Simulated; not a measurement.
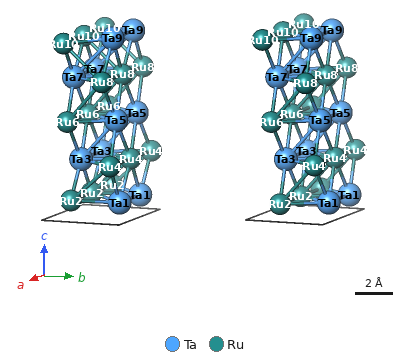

Two geometries of a slab of composition TaRu (cut from the P4/mmm phase), drawn at one scale. One is the start of a relaxation, the other its converged end. Style: ball-and-stick. Shown: the 2 × 1 repeat of the cell, outlined in the plane, without the vacuum, slightly off an axis.

Computed with DFT PBE, scalar-relativistic, plane waves, PAW. (plane-wave cutoff 420 eV; k-point mesh 11 × 8 × 1; occupations gaussian; smearing width 0.1 eV; no spin polarisation; dipole correction; atoms relaxed in a fixed cell; force threshold 0.02 eV/Å; at most 60 steps)

**Which one is relaxed?**

The left one is the relaxed one. The slab is the (1 0 1) face of TaRu. The largest moves relative to the layer's centre, 0.35 Å, are those of Ru2 and Ru10. Ru10 goes at 58° to the normal (−c side). Largest moves by element: Ru 0.35 Å, Ta 0.31 Å. The cell doesn't change. Near-neighbour distances that change, for instance: Ru2–Ru4 3.423 → 3.049 Å, Ta1–Ta3 3.056 → 3.249 Å, Ta1–Ta3 (another image) 3.423 → 3.242 Å, Ru2–Ta3 2.757 → 2.589 Å. After 4 accepted moves (5 points after the start) the energy has fallen by 0.591 eV per cell of the calculation. Largest force component: 1.4 eV/Å at the start, 0.018 eV/Å at the end. 1 step only repeated the SCF at the same geometry.

Run time: a run of the PBE relaxation behind this (10 atoms in its input) took 2.3 min on 4 threads of AMD EPYC 7B13 (Zen 3), with a peak memory of 1.4 GiB. Launch command: `dft run input.yaml --threads 4 --pin off --max-ram 9216MiB --backend cpu --events-out ev --progress --plain --runs-dir out`. The host was shared, so the time is rough. The program was a development build.
